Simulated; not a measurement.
PtSe2 and related structures: several calculations on one system

### Relaxation

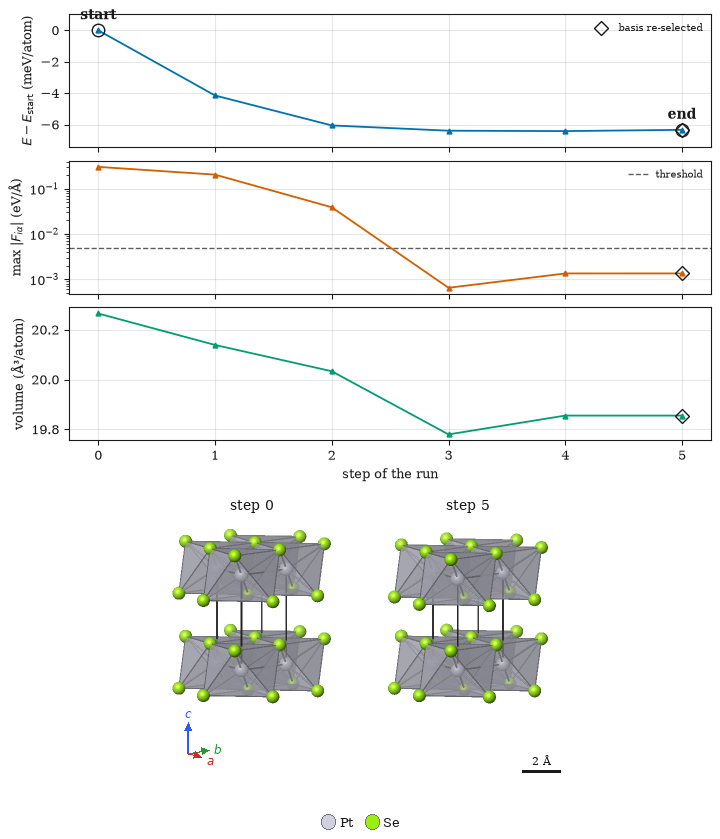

First and last geometry of a relaxation of a crystal of PtSe2 (set up in P-3m1), with the history of the run. A polyhedral model of the cell of the calculation, seen slightly off an axis.

Method: DFT PBEsol, scalar-relativistic, plane waves, PAW. Set-up: plane-wave cutoff 420 eV; k-point mesh 12 × 12 × 8; occupations gaussian; smearing width 0.1 eV; no spin polarisation; cell and atoms relaxed; force threshold 0.005 eV/Å; at most 80 steps.

What do the curves and the structures tell?

Answer. It converged. The largest moves relative to the cell, 0.052 Å, are those of Se atoms. Pt stays in place. The volume changes by −2.0 %, with a = b 3.724 → 3.761 Å (+1.0 %), c 5.062 → 4.863 Å (−3.9 %). Near-neighbour distances that change, for instance: Pt–Se 2.495 → 2.514 Å. The space group stays P-3m1 (No. 164). After 4 accepted moves (5 points after the start) the energy has fallen by 6.3 meV per atom. The largest force component goes from 0.3 to 0.0014 eV/Å. The pressure goes from 2.13 to −0.02 GPa. The SCF was repeated once at an unchanged geometry on a basis and grid sized afresh for the cell, which shifted the energy by 0.1 meV per atom at most. Cost: 23 s on 4 threads of Arm Neoverse V1 (shared host), peak memory 0.52 GiB.

Limits of the set-up: without a dispersion correction the spacing of layers or molecules that only dispersion holds together is unreliable.

### Relaxation

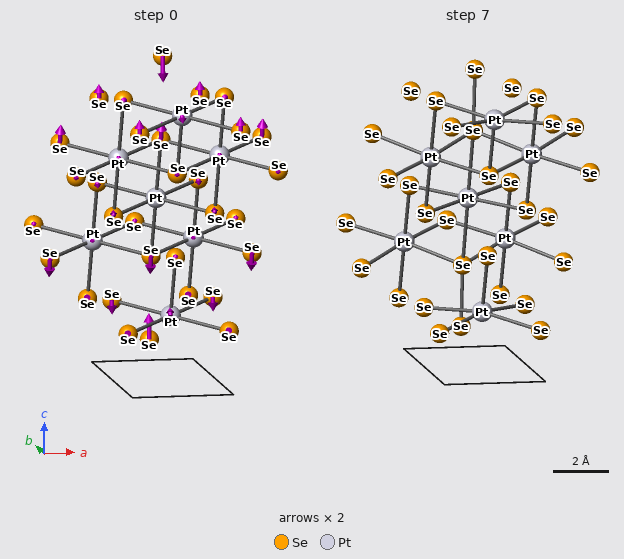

The structure of a slab of composition Pt$_{5}$Se$_{12}$ (cut from the P-3m1 phase) before (left) and after (right) a relaxation, at one scale. The purple arrows give the displacements, magnified 2 times.

The picture is a ball-and-stick view of the cell of the calculation, outlined in the plane, without the vacuum (origin shifted), seen slightly off an axis.

Case: (0 1 2) slab, atoms relaxed. The slab is the (0 1 2) face of PtSe2.

All numbers below come from DFT PBEsol, scalar-relativistic, plane waves, PAW. Settings: plane-wave cutoff 420 eV; k-point mesh 9 × 5 × 1; occupations gaussian; smearing width 0.1 eV; no spin polarisation; dipole correction; atoms relaxed in a fixed cell; force threshold 0.02 eV/Å; at most 60 steps.

### Summarise the run.

The largest moves, 0.49 Å, are those of Se atoms. Largest moves by element: Se 0.49 Å, Pt 0.16 Å. The cell stays as it was. Near-neighbour distances that change, for instance: Se–Se 3.183 → 2.341 Å, Se–Se 3.183 → 3.551 Å, Pt–Se 2.514 → 2.882 Å, Pt–Se 2.514 → 2.423 Å. New near contacts form, among them: Se–Se (3.18 → 2.34 Å). Among the angles between lasting bonds that change: Se–Pt–Se 180.0° → 167.7°, Se–Pt–Se 96.8° → 106.7°, Pt–Se–Pt 96.8° → 89.0°. Over 7 geometry steps the energy falls by 1.913 eV per cell of the calculation. Largest force component: 0.93 eV/Å at the start, 0.012 eV/Å at the end. The run took 13 min on 4 threads of Arm Neoverse V1, on a shared host, peak memory 3.5 GiB.

### Scan

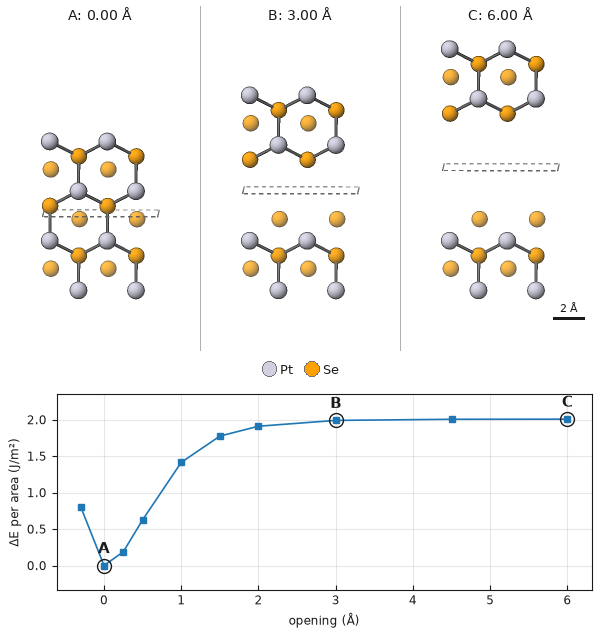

Energy scan for crystalline PtSe₂ (P-3m1), in which the crystal is pulled apart rigidly along the normal of the (1 0 0) plane of the conventional cell, at a cut between a plane of Se below and one of Se above, 1.08 Å apart. One cut stands in each cell, which starts 12.9 Å high; nothing is relaxed, and the dashed outline marks the cut. The lettered frames are marked on the plot. The picture is a ball-and-stick view of the layers on both sides of the cut, seen from the side, nearly along the cut plane.

Method: DFT PBEsol, scalar-relativistic, plane waves, PAW. (plane-wave cutoff 420 eV; k-point mesh 13 × 9 × 4; occupations gaussian; smearing width 0.15 eV; no spin polarisation). Energies (free energies at the smearing named) are counted from the cell as listed in its source, which wasn't relaxed.

**What does the scan show?**

At the widest opening, 6.00 Å, the energy has risen by 2.008 J/m², where the curve has levelled off: this is the ideal work of separation, the sum of the two unrelaxed surface energies of a slab 12.9 Å thick. The steepest rise lies between 0.25 Å and 0.50 Å, with a mean traction of about 18 GPa. Pressing the cut together by 0.30 Å costs 0.801 J/m².

The computed points:

```
opening (Å)  ΔE per area (J/m²)
      −0.30               0.801
       0.00               0.000
       0.25               0.190
       0.50               0.628
       1.00               1.416
       1.50               1.776
       2.00               1.911
       3.00               1.991
       4.50               2.007
       6.00               2.008
```

Limits of the set-up: without a dispersion correction the spacing of layers or molecules that only dispersion holds together is unreliable.
